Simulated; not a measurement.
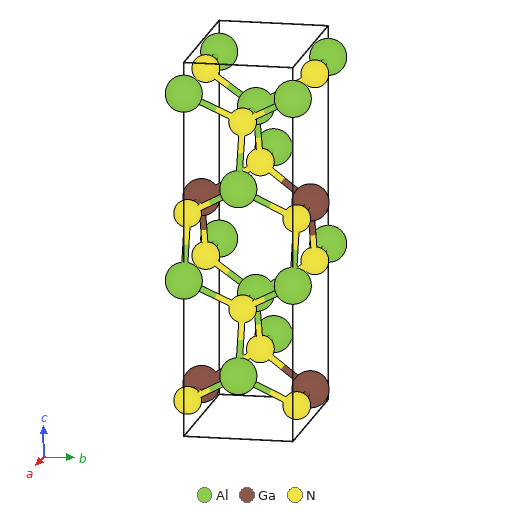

System: Al₃GaN₄, space group Pm (No. 6). The picture shows the cell.

Structure:
```xyz
16
Lattice="-5.0434 0.0000 -0.0001 0.0000 -3.1301 0.0000 -0.0065 0.0000 10.8360" Properties=species:S:1:pos:R:3 pbc="T T T"
Al   -2.5259   -1.5650    9.0395
Al   -2.5227   -1.5650    3.6215
Al   -5.0399   -1.5650    1.8198
Al   -5.0431   -1.5650    7.2378
Al   -5.0439   -3.1301    9.9299
Al   -5.0406   -3.1301    4.5119
Ga   -2.5252   -3.1301    0.9064
Ga   -2.5284   -3.1301    6.3244
N    -4.4833   -3.1301    0.9070
N    -4.4865   -3.1301    6.3250
N    -4.4312   -1.5650    9.0385
N    -4.4280   -1.5650    3.6205
N    -1.8918   -1.5650    1.8491
N    -1.8950   -1.5650    7.2671
N    -1.9063   -3.1301    9.9008
N    -1.9031   -3.1301    4.4828
```

How it was computed, with an electronic-structure code: rigid opening of a crystal across a plane by lengthening cell vector c along the normal, one cut a cell, unrelaxed, by plane-wave density functional theory with PAW datasets, free energies less that of the undisturbed cell; scalar-relativistic. Level: PBEsol, no spin polarisation.

- wave cutoff: 420 eV
- k mesh: 5×7×2
- occupations: Gaussian
- smearing width: 0.05 eV
- k shift: (0, 0, 0) (mesh steps)
- start: relaxed
- height of the cut: 0 (fraction of cell vector c)

What does the calculation give for the separation energy against opening? The opening takes the values −0.30, −0.15, 0.00, 0.25, 0.50, 0.75, 1.00, 1.50, 2.00, 3.00, 4.50, 6.00 Å.

The energy levels off at about 5180 mJ/m², the work of separating the two rigid halves, or 2590 mJ/m² for each new face on average. The energy rises on both sides of the starting structure, which is therefore a minimum along this path. The separation energy is 1781.4 mJ/m² at opening −0.30 Å and 5176.2 mJ/m² at 6.00 Å; the lowest computed point is at opening 0.00 Å (0.0 mJ/m²). The greatest sampled traction is 39.5 GPa. The opening at greatest traction is 0.5 Å.

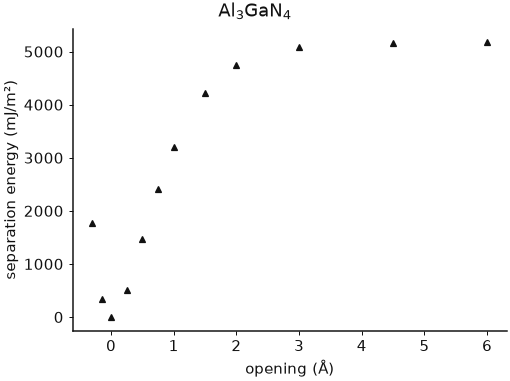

Limits of the calculation: odd k mesh can miss points on the zone edge.

Run times: 12 of the runs behind this (PBEsol single point; inputs of 16 atoms) needed 5.3 to 9.7 s of wall time each (median 7.5 s), on 2 threads of Intel Xeon 6975P-C (Granite Rapids). Launch command: `dft run input.yaml --threads 2 --pin off --max-ram 5120MiB --backend cpu --events-out ev --progress --plain --runs-dir out`. The hosts were shared with other jobs. The program was a development build.
